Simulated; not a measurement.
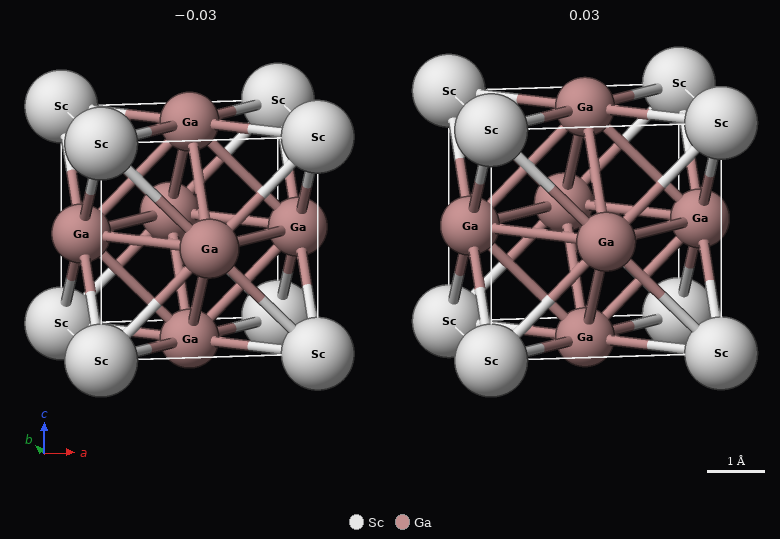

Solid ScGa$_{3}$ (set up in Pm-3m), under equal strain along all axes (cell held, atoms fixed by symmetry), with energies (extrapolated to zero smearing) counted from the relaxed crystal, which is the row at zero. The picture shows the first and the last member. The picture is a ball-and-stick view of the cell of the calculation, seen slightly off an axis.

Computed with an electronic-structure code: DFT PBEsol, scalar-relativistic, plane waves, PAW. Settings: plane-wave cutoff 420 eV; k-point mesh 14 × 14 × 14; occupations gaussian; smearing width 0.1 eV; no spin polarisation.

```csv
strain,energy (meV/atom),a (Å)
−0.03,36.69,3.927
−0.02,?,?
−0.01,3.39,4.008
0.0,0.00,4.049
0.01,4.23,4.089
0.02,15.40,4.130
0.03,32.89,4.170
```

Fill in the missing row.

A parabola through three neighbouring rows (−0.03, −0.01, 0.0) gives, with Lagrange weights, (0.3333)(36.69) + (1.0000)(3.39) + (−0.3333)(0.00) = 15.62 meV/atom. The calculation gives 15.27 meV/atom (a = 3.968 Å). The estimate is 0.35 meV/atom too high. From the first member to the last: Ga–Sc 2.777 → 2.949 Å, Ga–Ga 2.777 → 2.949 Å.

The whole series:

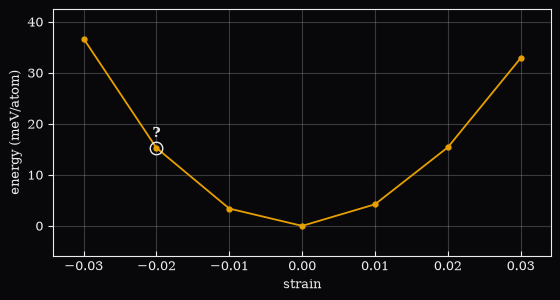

Whether another phase lies lower wasn't checked.

Timing: 7 of the runs behind this (PBEsol single point; inputs of 4 atoms) needed 13 to 21 s of wall time each (median 18 s), on one thread of Arm Neoverse V1. Launch command: `dft run input.yaml --threads 1 --pin off --max-ram 2560MiB --backend cpu --events-out ev --progress --plain --runs-dir out`. The hosts were shared, so the times are rough. The program was a development build.
